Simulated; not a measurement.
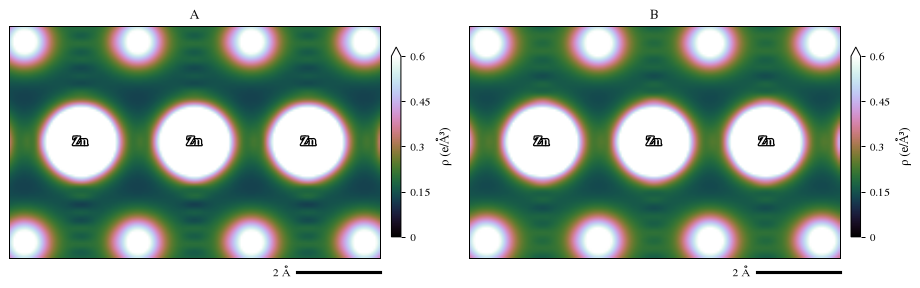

Zn. The valence pseudo-density of two cells that differ in size, on the (100) plane of each (indices in the axes of the calculation cell), at one length scale and on one colour scale; one has 15.2 and the other 15.9 Å³ an atom.

Space group P6₃/mmc.

Theory: DFT PBE, scalar-relativistic, plane waves, PAW.

The density is the valence pseudo-density of a PAW calculation; it isn't the true density close to the nuclei.

Question: Which panel shows the smaller cell, and what does the compression change?

Answer: Panel B is the smaller cell, by 4 % in volume. From the larger cell to the smaller, the shortest Zn–Zn contact goes from 2.74 to 2.70 Å, and the density at its midpoint from 0.22 to 0.23 e/Å³; the pressure goes from −3.6 to −0.9 GPa.

Run times: two timed runs behind this (PBE single point; inputs of 2 atoms) took 11 s of wall time each, on one thread of Arm Neoverse V1. The hosts were shared, and the program was a development build.
